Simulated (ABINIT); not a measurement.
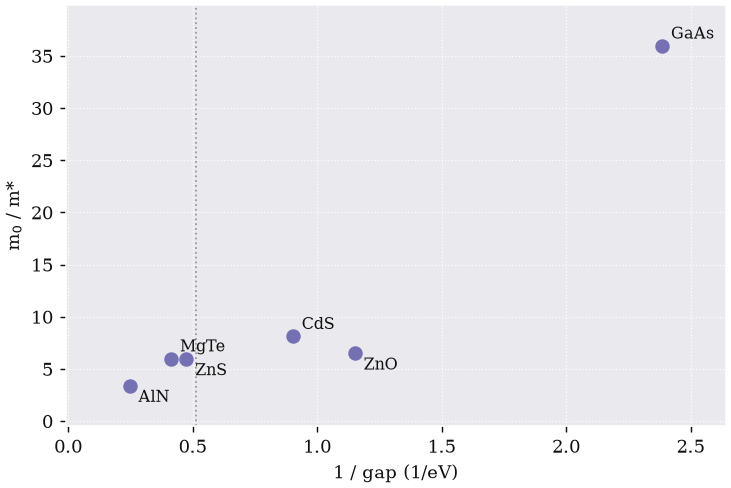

Inverse electron mass at the conduction-band bottom at Γ (harmonic mean of the principal masses, from density-functional perturbation theory in ABINIT) against the inverse direct gap on the same cell, functional and potentials, for wurtzite compounds. No spin polarisation, no spin-orbit coupling; potentials: PseudoDojo NC SR PBE v0.4.1 standard and PseudoDojo NC SR PBEsol v0.4.1 standard.

```csv
compound,functional,a (Å),gap at Γ (eV),m*/m0
GaAs,PBEsol,3.991,0.419,0.0278
ZnO,PBE,3.249,0.869,0.154
CdS,PBE,4.199,1.109,0.123
ZnS,PBEsol,3.811,2.110,0.168
MgTe,PBEsol,4.520,2.422,0.167
AlN,PBE,3.128,4.057,0.293
```

**GaN (PBEsol, a = 3.180 Å) has a gap of 1.948 eV (dotted line). Estimate its electron mass.**

The two-band k·p rule m0/m* = 1 + Ep/Eg turns each pair into an energy Ep: GaAs 14.7, ZnO 4.8, CdS 7.9, ZnS 10.5, MgTe 12.1 and AlN 9.8 eV, with a median of 10.1 eV. Ep varies from compound to compound, so the gap fixes the mass only roughly. With the median, m*/m0 = 1/(1 + 10.1/1.948) = 0.161. The run gives 0.172 (Ep = 9.4 eV), so the estimate is 6 % low.

This Ep is only what the two-band rule gives at this level of theory; tabulated Kane energies are larger. An understated gap makes such a mass too light. Spin-orbit coupling is left out, which matters for Te and As. The usual form of GaAs is zincblende. ZnO: the cell was built from a pattern and not relaxed, so its bond lengths can be off. The usual form of ZnS is zincblende, though both occur.

Cost: 14 timed runs behind this (inputs of 4 atoms) needed 36 s to 14 min of wall time each (median 2.4 min), on 1 to 4 threads or MPI ranks of various AMD EPYC, Arm Neoverse and Intel Xeon processors. For example: PBE single point (3 runs), 71 s to 3.6 min each on one thread; PBEsol single point (4 runs), 36 s to 4.3 min each on 1 to 4 threads or MPI ranks. This isn't a like-for-like benchmark. The hosts were shared with other jobs, which can slow a run.
